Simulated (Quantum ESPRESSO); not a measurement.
## GaP: 6 runs along one coordinate

System: GaP (4 atoms in the cell).
Method: Kohn-Sham DFT of a periodic cell, PBE, SSSP 1.3 efficiency PBE, no spin polarisation (Quantum ESPRESSO 7.5).

The 6 runs differ only in the geometry, by an even scaling of the cell at fixed fractional positions. The structure derives from a Materials Project entry.

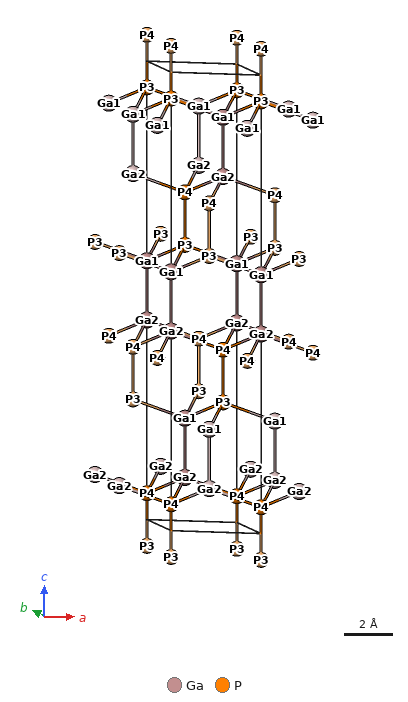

Figure 1. The structure of run 4 (ball-and-stick view of the cell 3 times as large as that of the calculation, set on its symmetry axes, seen slightly off an axis; neighbours outside the cell are drawn fainter; atoms are numbered from 1 in the order of the input).

## Input of run 4
```
&CONTROL
  calculation = 'scf'
  prefix = 'pwscf'
  outdir = './tmp'
  pseudo_dir = './pseudo'
  tprnfor = .true.
  tstress = .true.
  disk_io = 'nowf'
/
&SYSTEM
  ibrav = 0
  nat = 4
  ntyp = 2
  ecutwfc = 70
  ecutrho = 560
  nbnd = 26
  occupations = 'smearing'
  smearing = 'fd'
  degauss = 0.00367493
/
&ELECTRONS
  conv_thr = 8d-10
  electron_maxstep = 120
  mixing_beta = 0.5
/
ATOMIC_SPECIES
Ga    69.7230 Ga.pbe-dn-kjpaw_psl.1.0.0.UPF
P     30.9738 P.pbe-n-rrkjus_psl.1.0.0.UPF
CELL_PARAMETERS angstrom
   1.9430151755    1.1218003346    6.4308101003
  -1.9430151755    1.1218003346    6.4308101003
   0.0000000000   -2.2436006692    6.4308101003
ATOMIC_POSITIONS crystal
Ga     0.5646280000    0.5646280000    0.5646280000
Ga     0.4353720000    0.4353720000    0.4353720000
P      0.9426110000    0.9426110000    0.9426110000
P      0.0573890000    0.0573890000    0.0573890000
K_POINTS automatic
8 8 8 0 0 0
```

Command:
```bash
OMP_NUM_THREADS=1 mpirun -n 2 pw.x -nk 2 -in pw.in > pw.out
```

Lattice vectors (Å) and fractional positions of run 4:
```
   1.943015    1.121800    6.430810
  -1.943015    1.121800    6.430810
   0.000000   -2.243601    6.430810
Ga  0.564628  0.564628  0.564628
Ga  0.435372  0.435372  0.435372
P   0.942611  0.942611  0.942611
P   0.057389  0.057389  0.057389
```

Run 5 differs from it as follows:
```diff
-   1.9430151755    1.1218003346    6.4308101003
-  -1.9430151755    1.1218003346    6.4308101003
-   0.0000000000   -2.2436006692    6.4308101003
+   1.9558832007    1.1292296924    6.4733994878
+  -1.9558832007    1.1292296924    6.4733994878
+   0.0000000000   -2.2584593848    6.4733994878
```

## Results, with one run withheld

| run | volume per atom (Å³) | free energy per atom, from the lowest run given (meV) | pressure (GPa) | gap on the mesh (eV) |
| --- | --- | --- | --- | --- |
| 1 | 19.764 | 19.61 | 5.04 | 0.83 |
| 2 | 20.185 | 8.54 | 3.15 | 0.83 |
| 3 | 20.605 | 2.17 | 1.47 | 0.84 |
| 4 | 21.026 | 0.00 | −0.03 | 0.83 |
| 5 | 21.446 | ? | ? | ? |
| 6 | 21.867 | 6.53 | −2.58 | 0.81 |

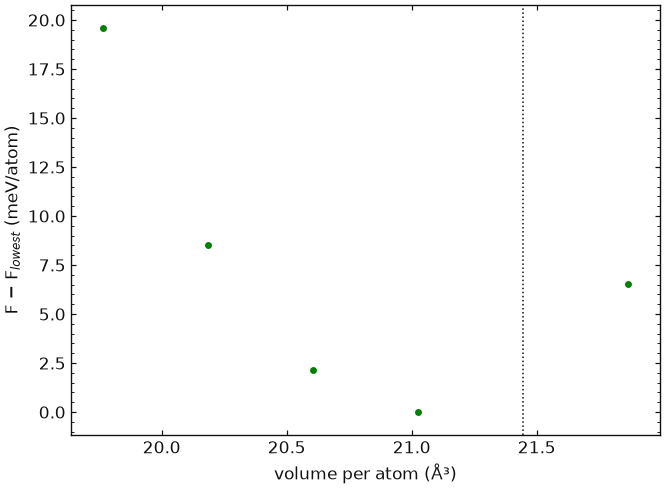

Figure 2. Free energy per atom of the runs given; the dotted line marks run 5.

What should run 5 give?

A cubic polynomial in V^(−2/3) (the Birch–Murnaghan form), fitted to the 5 runs given, misses them by under 0.01 meV per atom. With x = V^(−2/3) − 0.13278 Å⁻², it reads F = 1.5912 + 1983.9 x + 6.169e+05 x² + 1.2444e+06 x³ (meV per atom). At run 5 it gives 1.58 meV per atom, and the run itself gives 1.58. The slope of the fit gives a pressure −dF/dV of −1.27 GPa there, and the run prints −1.38 GPa. The two needn't agree exactly: the fit is approximate, and the printed stress carries an error of its own. The fit has its minimum at 21.051 Å³ per atom, where V d²F/dV² gives 71.1 GPa. Cell shape and fractional positions are held, so this is the stiffness under even scaling; the relaxed bulk modulus wasn't computed.

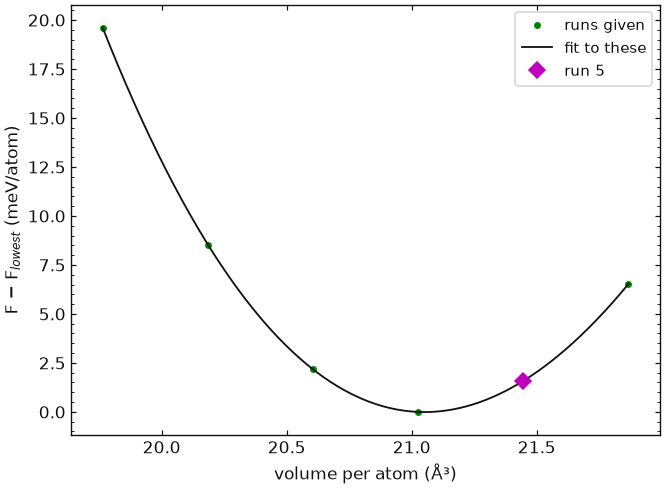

Figure 3. The fit and the withheld run.

## Some lines of the output (run 5)
```
[...]
     total energy              =    -584.01089671 Ry
     total energy              =    -584.02051254 Ry
     total energy              =    -584.02732695 Ry
     total energy              =    -584.02906374 Ry
     total energy              =    -584.02970817 Ry
     total energy              =    -584.02977963 Ry
     total energy              =    -584.02979487 Ry
     total energy              =    -584.02979501 Ry
     total energy              =    -584.02979510 Ry
     the Fermi energy is     7.1457 ev
!    total energy              =    -584.02979510 Ry
     The total energy is F=E-TS. E is the sum of the following terms:
     Computing stress (Cartesian axis) and pressure
          total   stress  (Ry/bohr**3)                   (kbar)     P=      -13.81
```

Timing: 6 timed runs behind this (PBE single point; inputs of 4 atoms) took 6.3 to 8.5 min of wall time each (median 7.3 min), on 2 MPI ranks of Arm Neoverse V1. The hosts were shared, so the times are rough.
